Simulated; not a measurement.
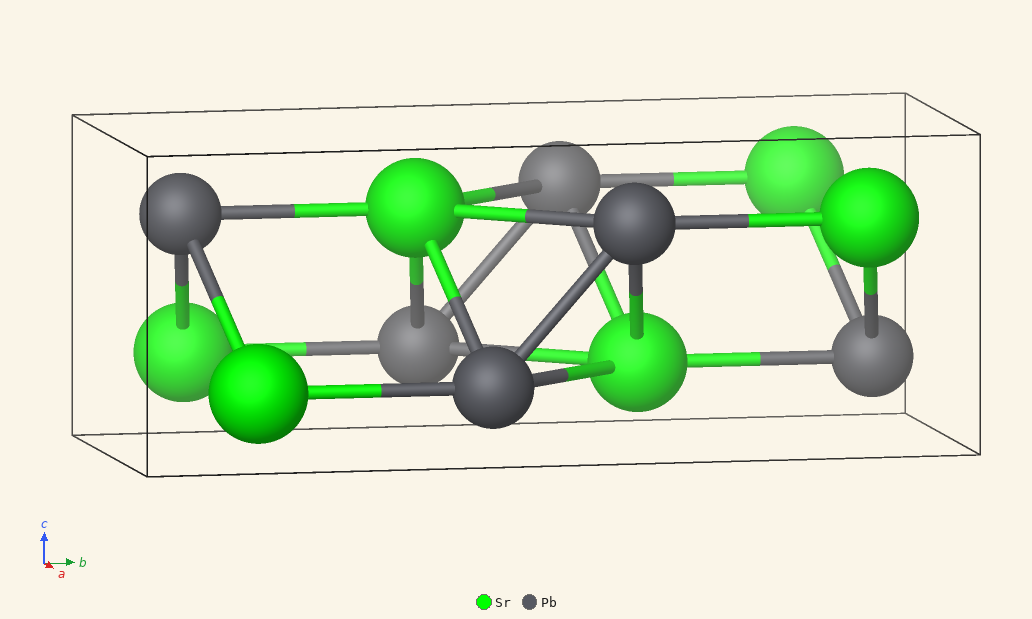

The image is a ball-and-stick drawing of a crystal, viewed slightly off an axis. The frame is the conventional unit cell; atoms at its boundary are shown with their periodic copies. Cell: a = 5.13 Å, b = 12.42 Å, c = 4.70 Å, α = 90.00°, β = 90.00°, γ = 90.00°.

Provenance: a structure as deposited in the Crystallography Open Database. Earlier steps of the study may have refined or changed the cell and positions. It went into a calculation with the program.

**State composition, symmetry and coordination.**

The solid is SrPb. It belongs to space group Cmcm (No. 63) and has a base-centred orthorhombic lattice. Counting shared atoms by their share gives 4 Sr, 4 Pb, or 8 atoms. The coordination shell of Sr holds seven Pb at about 3.5 to 3.7 Å. Around each Pb lie seven Sr and two Pb (about 3.5 to 3.7 Å to Sr, 3.2 Å to Pb). The bonds build a three-dimensional framework.

Run with an electronic-structure code, DFT PBE, scalar-relativistic, plane waves, PAW and these settings: E_cut = 420 eV, k-points about 0.13 Å⁻¹ apart, Gaussian smearing of 0.1 eV, no spin polarisation.

**Does it come out as a metal, or with a gap?**

No gap: in this calculation bands cross the Fermi level.

**Predict the Bader charges.**

Sr +1.25 e; Pb -1.25 e.

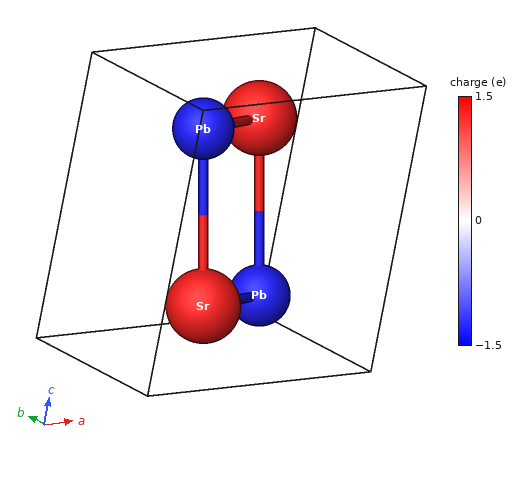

The atoms coloured by those charges. The run's cell of 4 atoms is drawn in a reduced setting, so axes and origin can differ from the first picture.

**Can this geometry be taken as optimised?**

Yes. All forces vanish to within 0.01 eV/Å. The pressure is 0.0 GPa, close to zero.

A run of the PBE single point behind this (4 atoms in its input) took 7.6 min on one thread of Intel Xeon at 2.5 GHz (Skylake/Cascade Lake), with a peak memory of 1.6 GiB. Launch command: `dft run input.yaml --threads 1 --pin off --max-ram 2560MiB --backend cpu --events-out ev --progress --plain --runs-dir out`. The host was shared with other jobs. The program was a development build.
